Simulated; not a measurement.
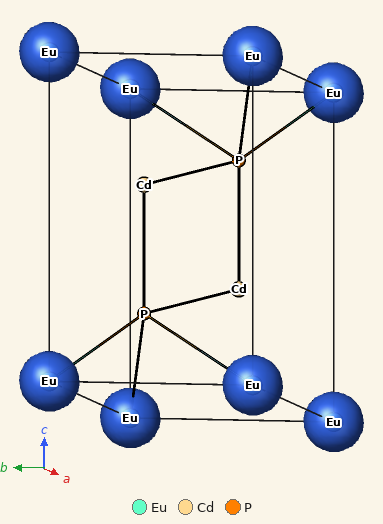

Figure. EuCd$_{2}$P$_{2}$. Isosurface of the spin density (up minus down) at +1.5 e/Å³ (blue), seen at an oblique angle. Sticks mark near contacts.

Space group P-1; a cell that goes back to a database of computed crystals (as listed there, or changed since), not necessarily the ambient phase; computed pressure about −3 GPa in this cell; no Hubbard U on the f states and no spin–orbit coupling; spin-polarised.

Method: Kohn-Sham DFT of a periodic cell, PBEsol, built-in PAW.

The density is the valence pseudo-density of a PAW calculation; it isn't the true density close to the nuclei.

```
Eu Cd P
1.0
    -2.13228   -3.73662    0.00000
     4.33973   -0.04340    0.00000
     0.00000    0.00000    7.13262
Eu Cd P
1 2 2
Direct
  0.00000 0.00000 0.00000
  0.33333 0.66667 0.63841
  0.66667 0.33333 0.36159
  0.33333 0.66667 0.24703
  0.66667 0.33333 0.75297
```

Describe the spin distribution.

The largest spin moments sit on Eu: +6.8 μB in one cell of 5 atoms: parallel main moments, as the calculation's own cell holds one site of this kind. The cell of the calculation (5 atoms) carries 7.0 μB of net spin moment.

Run time: the PBEsol band structure behind this (5 atoms in its input) took 60 s of wall time on 2 threads of Arm Neoverse V1, with a peak memory of 0.92 GiB. Command: `dft run input.yaml --threads 2 --pin off --max-ram 5632MiB --backend cpu --events-out ev --progress --plain --runs-dir out`. The host was shared, and the program was a development build.
